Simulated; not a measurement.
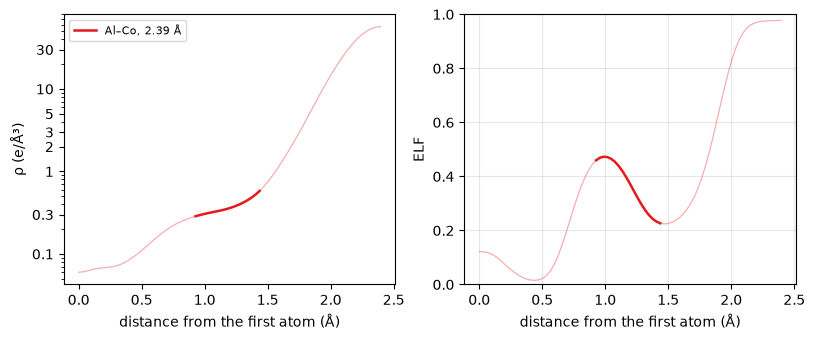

Figure. AlCo. Valence electron density and ELF along straight lines between neighbouring atoms. Thin, pale parts lie inside the atomic spheres.

Space group Pm-3m; a structure taken from a database or generated by program, which may or may not match a known phase; changed on purpose from its base cell (volume × 0.91); computed pressure about 21 GPa in this cell; computed without spin polarisation.

Computed with DFT PBE, scalar-relativistic, plane waves, PAW.

Core electrons are frozen (PAW), and the valence fields are smoothed inside the atomic spheres.

```yaml
crystal:
  lattice:
    - [2.76389, 0.00000, 0.00000]
    - [0.00000, 2.76389, 0.00000]
    - [0.00000, 0.00000, 2.76389]
  atoms:
    - { symbol: Al, position: [0.00000, 0.00000, 0.00000] }
    - { symbol: Co, position: [0.50000, 0.50000, 0.50000] }
```

### What can be read from the curves?

Al–Co (2.39 Å): ρ is about 0.36 e/Å³ halfway; the ELF is about 0.35 at the midpoint.

Timing: the PBE single point behind this (2 atoms in its input) took 14 s of wall time on one thread of Intel Xeon at 2.5 GHz (Skylake/Cascade Lake), with a peak memory of 0.39 GiB. The host was shared with other jobs. The program was a development build.
